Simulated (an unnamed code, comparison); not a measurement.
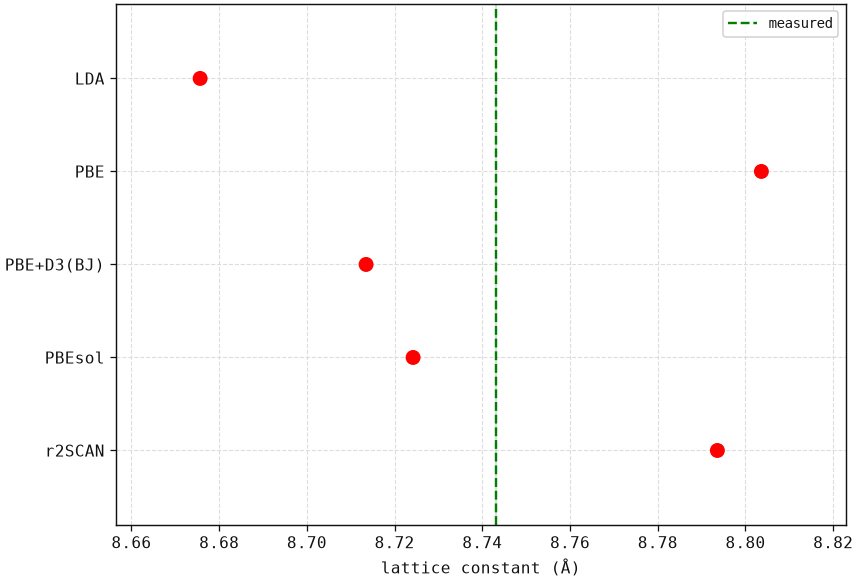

The plot gives the computed lattice constant c (Pnma, standard setting) by several levels of theory beside the measured value for ZrP₂, space group Pnma (No. 62).

Computed with the unnamed code: density functional and related methods for the ideal system with static nuclei, beside a published experiment.

The measurement: powder XRD; crystals grown by chemical vapour transport with iodine.

Settings: LDA: 420 eV, k mesh 6×10×4, own relaxed cell; PBE: 420 eV, k mesh 6×10×4, own relaxed cell; PBE+D3(BJ): 420 eV, k mesh 6×10×4, own relaxed cell; PBEsol: 420 eV, k mesh 6×10×4, own relaxed cell; r2SCAN: 500 eV, k mesh 6×10×4, own relaxed cell.

What is the measured value?

The measured value is 8.7431 ± 0.0003 Å.

Which level comes nearest, and how far is each from the measurement?

Nearest: PBEsol. From nearest to farthest: PBEsol 8.724 (−0.2 %); PBE+D3(BJ) 8.714 (−0.3 %); r2SCAN 8.794 (+0.6 %); PBE 8.804 (+0.7 %); LDA 8.676 (−0.8 %) (values in Å).

Keep in mind: about the measurement and the calculation: same cell length in the same Pnma setting; measured presumably at room temperature, computed for static nuclei.

Timing: 6 of the runs behind this (unnamed code; inputs of 12 atoms) took 25 s to 14 min of wall time each (median 8 min), on 4 threads of Intel Xeon at 2.5 GHz (Skylake/Cascade Lake). For example: PBE single point, 25 s; r2SCAN cell relaxation, 14 min. The times give a sense of scale, and aren't a controlled comparison. The hosts were shared, so the times are rough. The unnamed code was a development build.
